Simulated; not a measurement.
Single-point calculation of CsAu

CsAu (Pm-3m, 2 atoms in the cell), computed with DFT, LDA, all-electron LAPW, scalar-relativistic; levels at fixed fractional wave vectors of a strained or displaced cell, no spin polarisation.

The structure derives from an entry of the Crystallography Open Database. It belongs to a series of runs on one base structure; here: all lengths changed by -0.5 %. Figures and captions count atoms from 1; the log counts them from 0 in places.

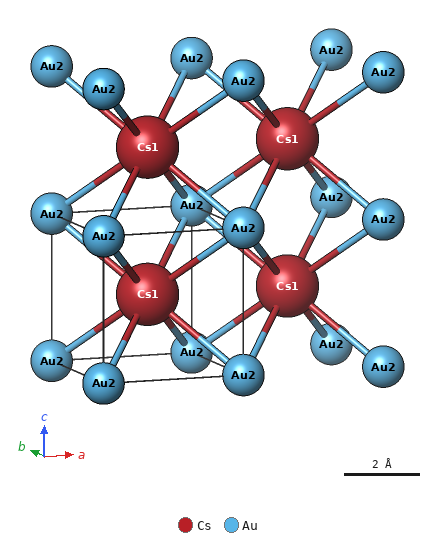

**Figure 1.** The input geometry (ball-and-stick view of the cell of the calculation, repeated 2 × 1 × 2, seen slightly off an axis; atoms are numbered from 1 in the order of the input). An atom can appear more than once, as a periodic image.

**The input**
```yaml
crystal:
  lattice:
    - [4.02626729499, 0.0, 0.0]
    - [0.0, 4.02626729499, 0.0]
    - [0.0, 0.0, 4.02626729499]
  atoms:
    - { symbol: Cs, position: [0.5, 0.5, 0.5] }
    - { symbol: Au, position: [0.0, 0.0, 0.0] }
kpoints:
  mp_grid: { grid: [6, 6, 6] }
scf:
  occupations: { method: fixed }
  convergence: { dr2_threshold: 1.0e-10 }
hamiltonian:
  xc: lda
  pseudopotentials: { kind: all_electron, lapw: { basis_error: 0.0005 } }
output:
  forces: true
  stress: true
  eigenstates:
    kpoints:
      - [0.0, 0.0, 0.0]
      - [0.0, 0.0, 0.5]
      - [0.0, 0.5, 0.0]
      - [0.5, 0.0, 0.0]
      - [0.5, 0.5, 0.5]
      - [-0.5, -0.5, 0.0]
      - [-0.5, 0.0, -0.5]
      - [0.0, -0.5, -0.5]
  eigenvalues: true
```

Hardware: 1 thread of Arm Neoverse V2, 24 GiB of memory available, shared host.

Command:
```bash
dft run input.yaml --threads 1 --pin off --max-ram 3072MiB --backend cpu --events-out ev --progress --plain --runs-dir out
```

**Output**
```
LAPW: plane waves up to 6.329 Å⁻¹, error target 5.0e-4 eV per atom; small_component_spin mean_spin; Cs in spheres of 1.655 Å, 27 of its electrons in bands, Dirac shells []; Au in spheres of 1.832 Å, 33 of its electrons in bands, Dirac shells [] (how accurate: hamiltonian.pseudopotentials.lapw.basis_error, Limitations)
Engine: dft, aarch64-unknown-linux-gnu
Pseudopotentials: kind: all_electron
Pseudopotential: Cs, LAPW, valence charge 27, lapw/all_electron/scalar/gaussian/Cs, Koelling and Harmon's equation, gaussian nucleus
Pseudopotential: Au, LAPW, valence charge 33, lapw/all_electron/scalar/gaussian/Au, Koelling and Harmon's equation, gaussian nucleus
Functional definition: SPW92
  exchange = slater_x
  correlation = pw_c
davidson cushion auto → on  (no smearing: the cushion is to keep the highest requested band from converging to the state above it; pin scf.eigensolver.cushion to override)
Crystal: 2 atoms, lattice volume = 65.269 Å³
Basis set: ecut = 152.61729933221997 eV, 257 PW (Γ), exchange–correlation at level 2
Bands: 36, of which v1, the nominal top of the filled ones, is band 30 counted from 1 (29 counted from 0)
Symmetry: 48 space group operations
Space group: Pm-3m (ITA 221), of the structure as read, at distance tolerance 4.0e-5 Å
k-points: 20 of 216
Non-local potential: Cs, projectors of the file, none
Non-local potential: Au, projectors of the file, none
Initial density: superposition of atomic densities (chi_scale 0.1, normalization cell, long waves kept (reshape's long-wave potential 0.00 eV rms))
Initial wavefunctions: plane waves of lowest kinetic energy (no species holds an atomic orbital)
Functional: x = slater, c = lda
iter 1 solved again at ethr=1.30e-4 eV; its pass at ethr=1.00e-1 eV (dr2=7.79e-2 eV) is discarded
SCF iter   1: F=—  HF=-728661.060936 eV  |F-HF|=—  |Δ(HF+E_count)|=         —  Δρ=6.40e-3  dr2=7.77e-2  ethr=1.30e-4  ⟨swp⟩=3.0  Hψ=4563  notcnv=0
preconditioner: auto → Resta (q_TF=auto, 2.690 Å⁻¹)  ε∞=4.3  [insulator: Δε(μ)=0.689 eV  Ē_g=11.256 eV  n_scr=18 (ndim 8)  ℏωp=20.6 eV  f_vac=0.049  ε∞_Penn≈4.3]
SCF iter   2: F=—  HF=-728660.978358 eV  |F-HF|=—  |Δ(HF+E_count)|=   8.26e-2  Δρ=7.03e-3  dr2=9.64e-2  ethr=1.30e-4  ⟨swp⟩=2.3  Hψ=2484  notcnv=0
SCF iter   3: F=—  HF=-728660.917483 eV  |F-HF|=—  |Δ(HF+E_count)|=   6.09e-2  Δρ=4.47e-3  dr2=4.12e-2  ethr=1.30e-4  ⟨swp⟩=2.1  Hψ=2474  notcnv=0
SCF iter   4: F=—  HF=-728660.906201 eV  |F-HF|=—  |Δ(HF+E_count)|=   1.13e-2  Δρ=2.13e-3  dr2=1.01e-2  ethr=6.86e-5  ⟨swp⟩=2.0  Hψ=2332  notcnv=0
iter 5 solved again at ethr=1.19e-6 eV; its pass at ethr=1.68e-5 eV (dr2=7.16e-4 eV) is discarded
SCF iter   5: F=—  HF=-728660.905027 eV  |F-HF|=—  |Δ(HF+E_count)|=   1.17e-3  Δρ=5.83e-4  dr2=7.16e-4  ethr=1.19e-6  ⟨swp⟩=2.0  Hψ=4076  notcnv=0
SCF iter   6: F=—  HF=-728660.904490 eV  |F-HF|=—  |Δ(HF+E_count)|=   5.37e-4  Δρ=1.40e-4  dr2=1.72e-5  ethr=1.19e-6  ⟨swp⟩=2.0  Hψ=2474  notcnv=0
SCF iter   7: F=—  HF=-728660.904491 eV  |F-HF|=—  |Δ(HF+E_count)|=   1.18e-6  Δρ=5.50e-5  dr2=2.60e-6  ethr=2.86e-8  ⟨swp⟩=2.1  Hψ=2479  notcnv=0
SCF iter   8: F=—  HF=-728660.904491 eV  |F-HF|=—  |Δ(HF+E_count)|=   3.48e-7  Δρ=2.14e-5  dr2=3.40e-7  ethr=4.33e-9  ⟨swp⟩=2.4  Hψ=2485  notcnv=0
SCF iter   9: F=—  HF=-728660.904490 eV  |F-HF|=—  |Δ(HF+E_count)|=   1.19e-7  Δρ=4.09e-6  dr2=1.17e-8  ethr=5.66e-10  ⟨swp⟩=2.8  Hψ=2504  notcnv=0
SCF iter  10: F=—  HF=-728660.904490 eV  |F-HF|=—  |Δ(HF+E_count)|=   5.59e-9  Δρ=1.25e-6  dr2=1.03e-9  ethr=1.95e-11  ⟨swp⟩=3.0  Hψ=2548  notcnv=0
SCF iter  11: F=—  HF=-728660.904490 eV  |F-HF|=—  |Δ(HF+E_count)|=   1.51e-9  Δρ=2.15e-7  dr2=4.07e-11  ethr=5.83e-12 (applied; sched 1.72e-12)  ⟨swp⟩=3.0  Hψ=2536  notcnv=0
SCF iter  12: F=-728660.904490 eV  HF=-728660.904490 eV  |F-HF|=5.82e-10  |Δ(HF+E_count)|=  2.33e-10  Δρ=4.54e-8  dr2=2.03e-12  ethr=5.56e-12 (applied; sched 1.00e-12)  ⟨swp⟩=2.0  Hψ=2474  notcnv=0
SCF 1 converged in 12 iterations: F = -728660.904490 eV  dr2 = 2.03e-12
```

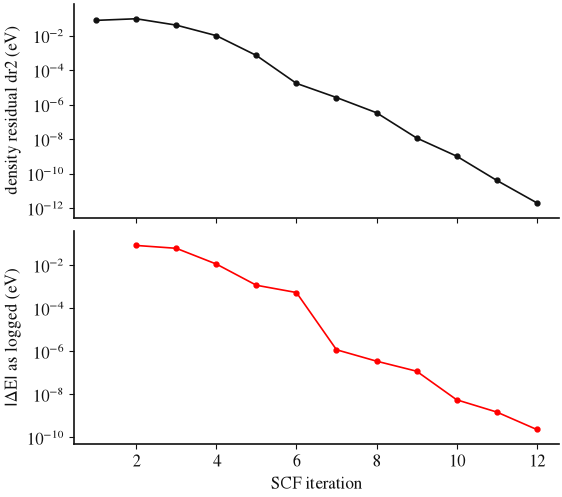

**Figure 2.** Convergence of the self-consistent field: density residual dr2 and size of the energy change against the SCF iteration. The residual falls almost steadily, with no more than small rises.

```
NSCF: frozen V_eff on 8 k-points
SCF converged after 12 iterations
Free energy (F): -728660.904490 eV
Harris-Foulkes:  -728660.904490 eV  (|F-HF|=5.82e-10)
Internal energy: -728660.904490 eV  (E = F + TS)
E sigma→0 (E₀):  -728660.904490 eV
Fermi energy:    11.967581 eV
--- Per-component energies (eV) ---
  E_band       = -3065.993037
  E_kinetic    = 814052.393992
  E_xc         = -14701.936975
  E_electrostatic = -1528011.361508  (all electrons and nuclei)
  E_smearing   = -0.000000  (= −TS)
  E_closure    = 0.000000  (closes the sum)
  E_atoms      = -728655.065335  (free atoms, spherical and without spin; not in F)
  Σ components = -728660.904490   (vs F -728660.904490, Δ=0.00e0)
  Basis errors (estimates in eV, not in F): energy 1.3e-4 per atom: plane waves 1.1e-4 (5.7e-5 summed), levels above the bands 0.0e0, relativity 5.0e-9, radial functions 1.8e-5, core shells 3.8e-9; eigenvalues (radial functions only) 3.9e-6; not estimated: angular momenta, meshes, grids; target (lapw.basis_error) 5.0e-4; muffin-tin radii Cs 1.655 Å, Au 1.832 Å
--- Forces (eV/Å), atoms counted from 1 ---
  atom   1  Cs     0.00000000    -0.00000000    -0.00000000
  atom   2  Au     0.00000000     0.00000000     0.00000000
  max |Σ_I F_I| component: 5.26e-31 eV/Å
--- Stress (GPa, compression-positive) ---
        0.329493       0.000000       0.000000
        0.000000       0.329493       0.000000
        0.000000       0.000000       0.329493
  P = ⅓ Tr σ = 0.3295 GPa (3.295 kbar)
--- Band table (eV; the first three rows and the last of 20) ---
  k-point 0: bands = ["-201.9579", "-142.7390", "-142.7390", "-142.7390", "-92.1090", "-65.2235", "-65.2235", "-65.2235", "-65.2223", "-65.2223", "-65.2223", "-65.2207", "-56.5971", "-56.5971", "-56.5934", "-56.5934", "-56.5934", "-43.4348", "-43.4348", "-43.4348", "-9.4902", "4.1581", "4.1581", "4.1581", "8.3992", "8.9012", "8.9012", "9.5164", "9.5164", "9.5164", "15.9288", "15.9288", "18.9436", "18.9436", "18.9436", "20.9812"]
  k-point 1: bands = ["-201.9579", "-142.7390", "-142.7390", "-142.7390", "-92.1090", "-65.2235", "-65.2235", "-65.2235", "-65.2223", "-65.2223", "-65.2223", "-65.2207", "-56.5971", "-56.5971", "-56.5934", "-56.5934", "-56.5934", "-43.4351", "-43.4348", "-43.4348", "-9.4637", "3.7297", "4.1720", "4.1720", "8.9328", "8.9383", "9.0808", "9.5274", "9.5372", "9.5372", "15.7951", "15.8766", "17.9912", "17.9912", "18.2056", "20.9010"]
  k-point 2: bands = ["-201.9579", "-142.7390", "-142.7390", "-142.7390", "-92.1089", "-65.2235", "-65.2235", "-65.2235", "-65.2223", "-65.2223", "-65.2223", "-65.2207", "-56.5971", "-56.5970", "-56.5934", "-56.5934", "-56.5934", "-43.4357", "-43.4348", "-43.4348", "-9.4096", "3.0510", "4.1997", "4.1997", "9.0149", "9.4132", "9.5497", "9.5873", "9.5873", "10.1145", "14.1106", "15.7640", "16.8486", "16.8486", "19.4921", "20.7443"]
  k-point 19: bands = ["-201.9579", "-142.7390", "-142.7390", "-142.7390", "-92.1089", "-65.2235", "-65.2235", "-65.2235", "-65.2223", "-65.2223", "-65.2223", "-65.2207", "-56.5969", "-56.5969", "-56.5934", "-56.5934", "-56.5934", "-43.4358", "-43.4358", "-43.4358", "-9.1963", "3.2838", "3.2838", "3.2838", "9.6846", "9.6846", "9.6846", "9.8432", "9.8432", "11.9676", "13.0298", "13.0298", "13.0298", "21.9659", "21.9659", "21.9659"]
```

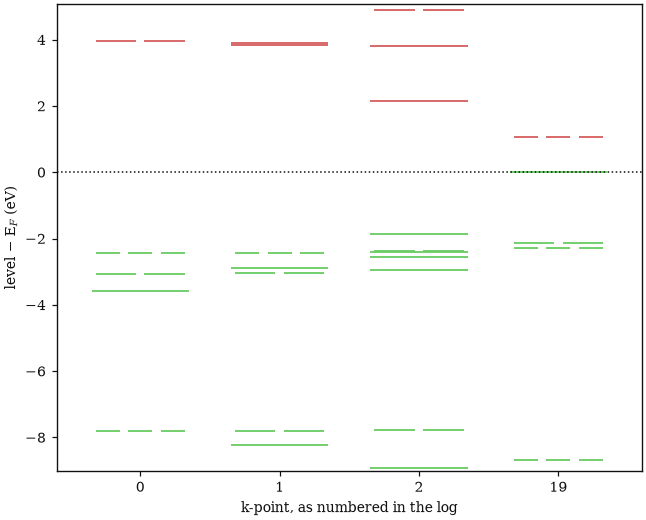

**Figure 3.** Kohn–Sham levels near the Fermi level (dotted) at the few k-points that the log prints; levels within 0.02 eV of each other stand side by side. Among these points the highest filled and lowest empty levels are 1.06 eV apart; the gap on the full mesh, 0.67 eV, has an edge at a point that isn't printed.

**Results in brief**

| quantity | value |
| --- | --- |
| outcome | converged |
| space group (tolerance 0.01 Å) | Pm-3m (221) |
| electrons in bands (core shells apart) | 60 |
| free energy | −728660.9045 eV |
| Fermi energy | 11.968 eV |
| gap on the k-point mesh | 0.67 eV |
| pressure | 0.33 GPa |
| largest force (length of the vector) | under 0.001 eV/Å |
| wall time | 10 s |
| peak memory | 0.28 GiB |

**Remarks**

Spin–orbit coupling is left out, which matters for Au.
